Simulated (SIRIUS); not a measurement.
System: Zr (space group Im-3m).

Method: all-electron LAPW DFT, no spin polarisation; energies at scaled volumes of the given cell, shape and fractions fixed, counted from the fit's minimum, third-order Birch-Murnaghan fit (SIRIUS 7.12.0). All runs: no spin polarisation.

k mesh 10×10×10; occupations Fermi–Dirac; smearing width 0.05 eV; potentials all electron FP LAPW.

Predict the energy against volume, with one curve for each functional. The cases: PBE; revPBE; PW91; RPBE; BLYP.

The fitted equilibrium volumes, smallest first, are PW91 22.634, PBE 22.740, revPBE 23.193, RPBE 23.373, BLYP 23.544 Å³/atom. The fitted bulk moduli, smallest first, are RPBE 80.8, revPBE 81.9, BLYP 83.7, PBE 85.2, PW91 87.2 GPa.

PBE:
```
volume (Å³/atom)  energy (meV/atom)
           22.30               2.36
           22.77               0.06
           23.24               2.86
           23.72              10.53
           24.19              22.77
           24.67              38.83
           25.14              58.76
```

revPBE:
```
volume (Å³/atom)  energy (meV/atom)
           22.30               9.33
           22.77               2.07
           23.24               0.00
           23.72               2.91
           24.19              10.49
           24.67              22.02
           25.14              37.54
```

PW91:
```
volume (Å³/atom)  energy (meV/atom)
           22.30               1.39
           22.77               0.27
           23.24               4.28
           23.72              13.17
           24.19              26.60
           24.67              43.80
           25.14              64.84
```

RPBE:
```
volume (Å³/atom)  energy (meV/atom)
           22.30              13.30
           22.77               4.11
           23.24               0.15
           23.72               1.21
           24.19               7.00
           24.67              16.79
           25.14              30.61
```

BLYP:
```
volume (Å³/atom)  energy (meV/atom)
           22.30              18.90
           22.77               7.10
           23.24               0.98
           23.72               0.27
           24.19               4.56
           24.67              12.93
           25.14              25.38
```

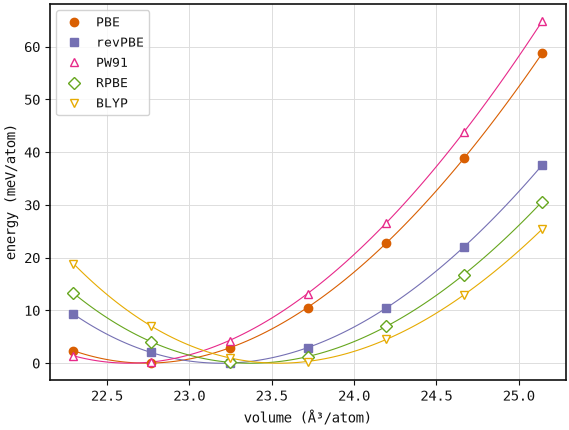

Wall times: PBE equation of state, 2.6 min; PW91 equation of state, 2.7 min; RPBE equation of state, 2.7 min; revPBE equation of state, 2.8 min; BLYP equation of state, 2.8 min. They ran on one thread of Arm Neoverse V1. Each time covers all that its run computed. The hosts were shared, so the times are rough.
